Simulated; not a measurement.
C8O: geometry relaxation (part 2 of 3)

Continued. System: C8O (slab, 9 atoms in the cell). Method: DFT PBE+D3(BJ), scalar-relativistic, plane waves, PAW, no spin polarisation; cutoff 420 eV, 12×12×1 k-mesh, Gaussian smearing of 0.1 eV. The structure derives from a Materials Project entry. The input holds or restrains some coordinates. It belongs to a series of runs on one base structure; here: O put at a hollow C-C site.

Geometry of the input (Å; fractional positions):
```
2.4655  0.0000  0.0000
-1.2328  2.1341  0.0000
0.0000  0.0000  29.1985
C  0.0833  0.1666  0.2911
C  0.4167  0.8334  0.2911
C  0.5833  0.1666  0.4075
C  0.9167  0.8334  0.4075
C  0.0833  0.1666  0.5240
C  0.4167  0.8334  0.5240
C  0.5833  0.1666  0.6404
C  0.9167  0.8334  0.6404
O  0.2500  0.5000  0.6075
```

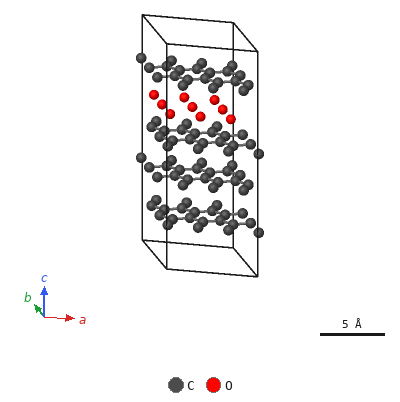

The geometry at step 9 of the log (ball-and-stick view of the 3 × 3 repeat of the cell, with the vacuum cut short, seen slightly off an axis).

### Log, continued
```
SCF iter   1: F=—  HF=-2566.783960 eV  |F-HF|=—  |Δ(HF+E_count)|=         —  Δρ=3.35e-2  dr2=5.04e1  ethr=1.77e-3  p=-0.071 e·Å  D=-8.41e-2 V/Å  ΔV_dip=2.45 eV  dr2_dipole=2.43e1  V_vac-E_F(+/−)=5.12/2.67 eV  ⟨swp⟩=9.3  Hψ=7431  notcnv=0  defer=16
efield: sawtooth ramp at fractional position 0.9458 (placed from the atoms, in the widest stretch of the axis that holds none; the zero of the levels goes with the place), width 0.0400; the density the first Hamiltonian is built on has a dipole p = -0.071 e·Å; the dipole correction subtracts the counter field D = -8.41e-2 V/Å, which shifts the + side's vacuum level by +2.45 eV against the − side's; the planar-averaged density in the ramp window peaks in size at 7.3e-5 e/Å³
preconditioner: auto → LDOS  [metal: Δε(μ)=0.011 eV  Ē_g=15.166 eV  σ=0.100 eV  W_gap=0.06  n_scr=20 (ndim 8)  ℏωp=18.5 eV  f_vac=0.530  D(μ)=4.00/eV (n_scr^D=20)  β→1.0]
SCF iter   2: F=—  HF=-2566.008203 eV  |F-HF|=—  |Δ(HF+E_count)|=   7.76e-1  Δρ=1.31e-2  dr2=2.85e0  ethr=1.77e-3  p=-0.027 e·Å  D=-3.20e-2 V/Å  ΔV_dip=0.93 eV  dr2_dipole=1.05e0  V_vac-E_F(+/−)=4.18/3.25 eV  ⟨swp⟩=3.5  Hψ=2330  notcnv=0  defer=120
SCF iter   3: F=—  HF=-2565.928286 eV  |F-HF|=—  |Δ(HF+E_count)|=   7.99e-2  Δρ=9.53e-3  dr2=3.48e0  ethr=1.77e-3  p=-0.025 e·Å  D=-2.99e-2 V/Å  ΔV_dip=0.87 eV  dr2_dipole=1.81e0  V_vac-E_F(+/−)=3.80/2.92 eV  ⟨swp⟩=3.1  Hψ=2125  notcnv=0  defer=142
SCF iter   4: F=—  HF=-2565.840149 eV  |F-HF|=—  |Δ(HF+E_count)|=   8.81e-2  Δρ=5.66e-3  dr2=7.79e-1  ethr=1.77e-3  p=-0.014 e·Å  D=-1.70e-2 V/Å  ΔV_dip=0.50 eV  dr2_dipole=3.56e-1  V_vac-E_F(+/−)=3.67/3.18 eV  ⟨swp⟩=2.6  Hψ=1717  notcnv=0  defer=133
SCF iter   5: F=—  HF=-2565.810269 eV  |F-HF|=—  |Δ(HF+E_count)|=   2.99e-2  Δρ=3.24e-3  dr2=5.11e-1  ethr=1.77e-3  p=-0.012 e·Å  D=-1.38e-2 V/Å  ΔV_dip=0.40 eV  dr2_dipole=2.74e-1  V_vac-E_F(+/−)=3.74/3.34 eV  ⟨swp⟩=1.8  Hψ=1377  notcnv=0  defer=133
SCF iter   6: F=—  HF=-2565.783397 eV  |F-HF|=—  |Δ(HF+E_count)|=   2.69e-2  Δρ=3.85e-3  dr2=4.00e-1  ethr=1.34e-3  p=0.004 e·Å  D=4.73e-3 V/Å  ΔV_dip=-0.14 eV  dr2_dipole=1.90e-1  V_vac-E_F(+/−)=3.24/3.38 eV  ⟨swp⟩=2.9  Hψ=1609  notcnv=0  defer=131
SCF iter   7: F=—  HF=-2565.758972 eV  |F-HF|=—  |Δ(HF+E_count)|=   2.44e-2  Δρ=2.61e-3  dr2=2.99e-1  ethr=1.05e-3  p=0.015 e·Å  D=1.73e-2 V/Å  ΔV_dip=-0.51 eV  dr2_dipole=1.51e-1  V_vac-E_F(+/−)=3.30/3.81 eV  ⟨swp⟩=2.0  Hψ=1435  notcnv=0  defer=122
SCF iter   8: F=—  HF=-2565.743365 eV  |F-HF|=—  |Δ(HF+E_count)|=   1.56e-2  Δρ=1.48e-3  dr2=7.78e-2  ethr=7.87e-4  p=0.025 e·Å  D=2.89e-2 V/Å  ΔV_dip=-0.84 eV  dr2_dipole=4.27e-2  V_vac-E_F(+/−)=3.07/3.92 eV  ⟨swp⟩=2.1  Hψ=1481  notcnv=0  defer=121
SCF iter   9: F=—  HF=-2565.737685 eV  |F-HF|=—  |Δ(HF+E_count)|=   5.68e-3  Δρ=6.26e-4  dr2=2.66e-3  ethr=2.05e-4  p=0.037 e·Å  D=4.35e-2 V/Å  ΔV_dip=-1.27 eV  dr2_dipole=2.69e-5  V_vac-E_F(+/−)=3.07/4.34 eV  ⟨swp⟩=2.0  Hψ=1407  notcnv=0  defer=124
SCF iter  10: F=—  HF=-2565.737546 eV  |F-HF|=—  |Δ(HF+E_count)|=   1.39e-4  Δρ=7.18e-4  dr2=4.70e-3  ethr=7.01e-6  p=0.037 e·Å  D=4.36e-2 V/Å  ΔV_dip=-1.27 eV  dr2_dipole=1.93e-3  V_vac-E_F(+/−)=3.06/4.33 eV  ⟨swp⟩=2.3  Hψ=1693  notcnv=0  defer=120
SCF iter  11: F=—  HF=-2565.738036 eV  |F-HF|=—  |Δ(HF+E_count)|=   4.90e-4  Δρ=6.57e-4  dr2=1.02e-2  ethr=7.01e-6  p=0.032 e·Å  D=3.82e-2 V/Å  ΔV_dip=-1.11 eV  dr2_dipole=5.01e-3  V_vac-E_F(+/−)=3.09/4.21 eV  ⟨swp⟩=1.9  Hψ=1229  notcnv=0  defer=121  recentre
SCF iter  12: F=—  HF=-2565.737437 eV  |F-HF|=—  |Δ(HF+E_count)|=   5.99e-4  Δρ=3.63e-4  dr2=2.69e-3  ethr=7.01e-6  p=0.034 e·Å  D=3.98e-2 V/Å  ΔV_dip=-1.16 eV  dr2_dipole=1.35e-3  V_vac-E_F(+/−)=3.10/4.26 eV  ⟨swp⟩=1.6  Hψ=1304  notcnv=0  defer=120
SCF iter  13: F=—  HF=-2565.737302 eV  |F-HF|=—  |Δ(HF+E_count)|=   1.34e-4  Δρ=1.23e-4  dr2=2.97e-4  ethr=7.01e-6  p=0.035 e·Å  D=4.13e-2 V/Å  ΔV_dip=-1.21 eV  dr2_dipole=1.04e-4  V_vac-E_F(+/−)=3.09/4.30 eV  ⟨swp⟩=1.0  Hψ=1303  notcnv=0  defer=119
SCF iter  14: F=—  HF=-2565.737286 eV  |F-HF|=—  |Δ(HF+E_count)|=   1.65e-5  Δρ=5.37e-5  dr2=4.10e-5  ethr=7.82e-7  p=0.035 e·Å  D=4.18e-2 V/Å  ΔV_dip=-1.22 eV  dr2_dipole=1.82e-6  V_vac-E_F(+/−)=3.08/4.31 eV  ⟨swp⟩=1.0  Hψ=1072  notcnv=0  defer=119
SCF iter  15: F=-2565.737277 eV  HF=-2565.737281 eV  |F-HF|=4.74e-6  |Δ(HF+E_count)|=   4.34e-6  Δρ=1.80e-5  dr2=4.90e-6  ethr=5.92e-8  p=0.036 e·Å  D=4.18e-2 V/Å  ΔV_dip=-1.22 eV  dr2_dipole=9.88e-8  V_vac-E_F(+/−)=3.08/4.31 eV  ⟨swp⟩=31.8  Hψ=13371  notcnv=0
SCF 1 converged in 15 iterations: F = -2565.737277 eV  dr2 = 4.90e-6
  greatest PAW one-centre occupation: 0.904 electrons in one spin orbital (limit 2), on the O atom at site 8 (counted from 0), in its partial waves of l = 0
relax step   1: F+E_penalty+E_count = -2565.73727660 eV  Δ(F+E_penalty+E_count) = +0.000e0 eV  max|allowed force component| = 1.275e1 eV/Å  Δτ_max = 0.0000 Å  (15 SCF iters, dr2 threshold 2.25e-5 eV, accepted)
Initial density: handed on by an earlier stage of this run
Initial wavefunctions: those handed on with the density
SCF iter   1: F=—  HF=-2568.526351 eV  |F-HF|=—  |Δ(HF+E_count)|=         —  Δρ=4.20e-2  dr2=1.71e0  ethr=3.10e-3  p=0.036 e·Å  D=4.18e-2 V/Å  ΔV_dip=-1.22 eV  dr2_dipole=6.77e-2  V_vac-E_F(+/−)=2.99/4.21 eV  ⟨swp⟩=5.2  Hψ=4823  notcnv=0  defer=63
efield: sawtooth ramp at fractional position 0.9458 (handed on by an earlier solve), width 0.0400; the density the first Hamiltonian is built on has a dipole p = 0.036 e·Å; the dipole correction subtracts the counter field D = 4.18e-2 V/Å, which shifts the + side's vacuum level by -1.22 eV against the − side's; the planar-averaged density in the ramp window peaks in size at 2.7e-6 e/Å³
preconditioner: auto → LDOS  [insulator: Δε(μ)=0.197 eV  Ē_g=14.853 eV  σ=0.100 eV  W_gap=0.71  n_scr=20 (ndim 8)  ℏωp=18.5 eV  f_vac=0.525  D(μ)=0.27/eV (n_scr^D=4)  ε∞_Penn≈2.5  β→1.0]
SCF iter   2: F=—  HF=-2568.976901 eV  |F-HF|=—  |Δ(HF+E_count)|=   4.51e-1  Δρ=3.20e-2  dr2=1.49e1  ethr=3.10e-3  p=0.090 e·Å  D=1.06e-1 V/Å  ΔV_dip=-3.09 eV  dr2_dipole=4.67e0  V_vac-E_F(+/−)=2.35/5.44 eV  ⟨swp⟩=3.7  Hψ=2861  notcnv=0  defer=137  recentre
SCF iter   3: F=—  HF=-2568.116168 eV  |F-HF|=—  |Δ(HF+E_count)|=   8.61e-1  Δρ=1.53e-2  dr2=2.60e-1  ethr=3.10e-3  p=0.042 e·Å  D=4.91e-2 V/Å  ΔV_dip=-1.43 eV  dr2_dipole=1.98e-2  V_vac-E_F(+/−)=2.86/4.29 eV  ⟨swp⟩=3.3  Hψ=2513  notcnv=0  defer=109
SCF iter   4: F=—  HF=-2568.087084 eV  |F-HF|=—  |Δ(HF+E_count)|=   2.91e-2  Δρ=4.27e-3  dr2=7.55e-2  ethr=6.85e-4  p=0.052 e·Å  D=6.16e-2 V/Å  ΔV_dip=-1.80 eV  dr2_dipole=4.99e-5  V_vac-E_F(+/−)=2.48/4.28 eV  ⟨swp⟩=2.5  Hψ=1986  notcnv=0  defer=122
SCF iter   5: F=—  HF=-2568.074804 eV  |F-HF|=—  |Δ(HF+E_count)|=   1.23e-2  Δρ=1.21e-3  dr2=3.20e-3  ethr=1.99e-4  p=0.050 e·Å  D=5.88e-2 V/Å  ΔV_dip=-1.72 eV  dr2_dipole=3.75e-4  V_vac-E_F(+/−)=2.60/4.32 eV  ⟨swp⟩=2.1  Hψ=1880  notcnv=0  defer=123
SCF iter   6: F=—  HF=-2568.074663 eV  |F-HF|=—  |Δ(HF+E_count)|=   1.40e-4  Δρ=2.97e-4  dr2=2.56e-4  ethr=8.43e-6  p=0.051 e·Å  D=6.07e-2 V/Å  ΔV_dip=-1.77 eV  dr2_dipole=1.38e-5  V_vac-E_F(+/−)=2.55/4.33 eV  ⟨swp⟩=2.1  Hψ=1556  notcnv=0  defer=122
SCF iter   7: F=-2568.074653 eV  HF=-2568.074673 eV  |F-HF|=1.99e-5  |Δ(HF+E_count)|=   9.28e-6  Δρ=6.23e-5  dr2=2.19e-5  ethr=2.63e-7  p=0.052 e·Å  D=6.14e-2 V/Å  ΔV_dip=-1.79 eV  dr2_dipole=6.02e-6  V_vac-E_F(+/−)=2.53/4.32 eV  ⟨swp⟩=26.4  Hψ=14316  notcnv=0
SCF 2 converged in 7 iterations: F = -2568.074653 eV  dr2 = 2.19e-5
  greatest PAW one-centre occupation: 0.903 electrons in one spin orbital (limit 2), on the O atom at site 8 (counted from 0), in its partial waves of l = 0
relax step   2: F+E_penalty+E_count = -2568.07465279 eV  Δ(F+E_penalty+E_count) = -2.337e0 eV  max|allowed force component| = 7.168e0 eV/Å  Δτ_max = 0.1958 Å  (7 SCF iters, dr2 threshold 1.00e-4 eV, accepted)
[... from here on the SCF iterations and repeated set-up lines of each step are left out, up to the last step ...]
SCF 3 converged in 7 iterations: F = -2569.183201 eV  dr2 = 2.88e-5
relax step   3: F+E_penalty+E_count = -2569.18320099 eV  Δ(F+E_penalty+E_count) = -1.109e0 eV  max|allowed force component| = 8.032e-1 eV/Å  Δτ_max = 0.1919 Å  (7 SCF iters, dr2 threshold 1.00e-4 eV, accepted)
SCF 4 converged in 11 iterations: F = -2569.450882 eV  dr2 = 1.66e-6
relax step   4: F+E_penalty+E_count = -2569.45088198 eV  Δ(F+E_penalty+E_count) = -2.677e-1 eV  max|allowed force component| = 1.662e0 eV/Å  Δτ_max = 0.2000 Å  (11 SCF iters, dr2 threshold 4.03e-5 eV, accepted)
SCF 5 converged in 9 iterations: F = -2570.001726 eV  dr2 = 7.26e-6
relax step   5: F+E_penalty+E_count = -2570.00172633 eV  Δ(F+E_penalty+E_count) = -5.508e-1 eV  max|allowed force component| = 1.760e0 eV/Å  Δτ_max = 0.1927 Å  (9 SCF iters, dr2 threshold 1.00e-4 eV, accepted)
SCF 6 converged in 7 iterations: F = -2570.416082 eV  dr2 = 4.53e-5
relax step   6: F+E_penalty+E_count = -2570.41608224 eV  Δ(F+E_penalty+E_count) = -4.144e-1 eV  max|allowed force component| = 8.800e-1 eV/Å  Δτ_max = 0.1929 Å  (7 SCF iters, dr2 threshold 1.00e-4 eV, accepted)
SCF 7 converged in 8 iterations: F = -2570.606319 eV  dr2 = 3.23e-6
relax step   7: F+E_penalty+E_count = -2570.60631930 eV  Δ(F+E_penalty+E_count) = -1.902e-1 eV  max|allowed force component| = 2.155e-1 eV/Å  Δτ_max = 0.1982 Å  (8 SCF iters, dr2 threshold 1.00e-4 eV, accepted)
SCF 8 converged in 9 iterations: F = -2570.651972 eV  dr2 = 2.20e-9
relax step   8: F+E_penalty+E_count = -2570.65197193 eV  Δ(F+E_penalty+E_count) = -4.565e-2 eV  max|allowed force component| = 1.291e-1 eV/Å  Δτ_max = 0.1436 Å  (9 SCF iters, dr2 threshold 2.90e-6 eV, accepted)
SCF 9 converged in 11 iterations: F = -2570.696950 eV  dr2 = 1.76e-9
relax step   9: F+E_penalty+E_count = -2570.69694978 eV  Δ(F+E_penalty+E_count) = -4.498e-2 eV  max|allowed force component| = 8.463e-2 eV/Å  Δτ_max = 0.2000 Å  (11 SCF iters, dr2 threshold 1.04e-6 eV, accepted)
SCF 10 converged in 10 iterations: F = -2570.726878 eV  dr2 = 8.20e-9
relax step  10: F+E_penalty+E_count = -2570.72687790 eV  Δ(F+E_penalty+E_count) = -2.993e-2 eV  max|allowed force component| = 5.505e-2 eV/Å  Δτ_max = 0.1919 Å  (10 SCF iters, dr2 threshold 2.57e-6 eV, accepted)
SCF 11 converged in 9 iterations: F = -2570.745799 eV  dr2 = 1.75e-7
relax step  11: F+E_penalty+E_count = -2570.74579877 eV  Δ(F+E_penalty+E_count) = -1.892e-2 eV  max|allowed force component| = 1.182e-1 eV/Å  Δτ_max = 0.1923 Å  (9 SCF iters, dr2 threshold 1.28e-6 eV, accepted)
SCF 12 converged in 11 iterations: F = -2570.756991 eV  dr2 = 5.56e-9
relax step  12: F+E_penalty+E_count = -2570.75699078 eV  Δ(F+E_penalty+E_count) = -1.119e-2 eV  max|allowed force component| = 1.411e-1 eV/Å  Δτ_max = 0.1933 Å  (11 SCF iters, dr2 threshold 5.92e-6 eV, accepted)
SCF 13 converged in 8 iterations: F = -2570.762035 eV  dr2 = 1.60e-6
relax step  13: F+E_penalty+E_count = -2570.76203461 eV  Δ(F+E_penalty+E_count) = -5.044e-3 eV  max|allowed force component| = 1.752e-2 eV/Å  Δτ_max = 0.1789 Å  (8 SCF iters, dr2 threshold 1.99e-5 eV, accepted)
SCF 14 converged in 3 iterations: F = -2570.762036 eV  dr2 = 4.98e-8
relax step  14: F+E_penalty+E_count = -2570.76203565 eV  Δ(F+E_penalty+E_count) = -1.046e-6 eV  max|allowed force component| = 1.751e-2 eV/Å  Δτ_max = 0.0000 Å  (3 SCF iters, accepted)
SCF 15 converged in 10 iterations: F = -2570.761916 eV  dr2 = 9.28e-10
relax step  15: F+E_penalty+E_count = -2570.76191607 eV  Δ(F+E_penalty+E_count) = +1.196e-4 eV  max|allowed force component| = 2.645e-2 eV/Å  Δτ_max = 0.0766 Å  (10 SCF iters, accepted)
SCF 16 converged in 9 iterations: F = -2570.762222 eV  dr2 = 9.26e-10
relax step  16: F+E_penalty+E_count = -2570.76222230 eV  Δ(F+E_penalty+E_count) = -3.062e-4 eV  max|allowed force component| = 2.897e-2 eV/Å  Δτ_max = 0.0402 Å  (9 SCF iters, accepted)
```

Time and hardware: the PBE+D3(BJ) relaxation behind this (9 atoms in its input) took 3.3 min of wall time on 2 threads of Intel Xeon Platinum 8259CL (Skylake/Cascade Lake), with a peak memory of 0.58 GiB. The command was `dft run input.yaml --threads 2 --pin off --max-ram 5120MiB --backend cpu --events-out ev --progress --plain --runs-dir out`. The host was shared, so the time is rough. The program was a development build.
